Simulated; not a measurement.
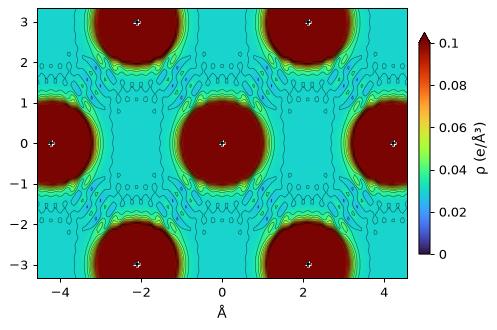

The valence charge density (pseudo) on a plane through atoms (crosses mark nuclei in the plane).

These are results of DFT, r2SCAN, PAW with the program's default frozen-core files, scalar-relativistic; relaxation of cell and atoms, not measurements.

Candidates:
A. NbRu, a = 3.16 Å, b = 3.16 Å, c = 3.16 Å, α = 90.00°, β = 90.00°, γ = 90.00°. Space group Pm-3m; computed without spin polarisation.
B. Na, a = 4.23 Å, b = 4.23 Å, c = 4.23 Å, α = 90.00°, β = 90.00°, γ = 90.00°. Space group Im-3m; computed without spin polarisation.
C. MgBr₂, a = 3.85 Å, b = 3.85 Å, c = 6.53 Å, α = 90.00°, β = 90.00°, γ = 120.00°. Space group P-3m1.

Question: Which candidate gave the map?

Answer: Candidate B: Na on the (110) plane of the conventional cell, which holds Na. Na–Na (3.66 Å): ρ at the midpoint is about 0.03 e/Å³.

Cost: 3 timed runs behind this (r2SCAN relaxation) needed 16 s to 1.8 min of wall time each, on one thread of Arm Neoverse N1 or Arm Neoverse V1. The hosts were shared with other jobs. The program was a development build.
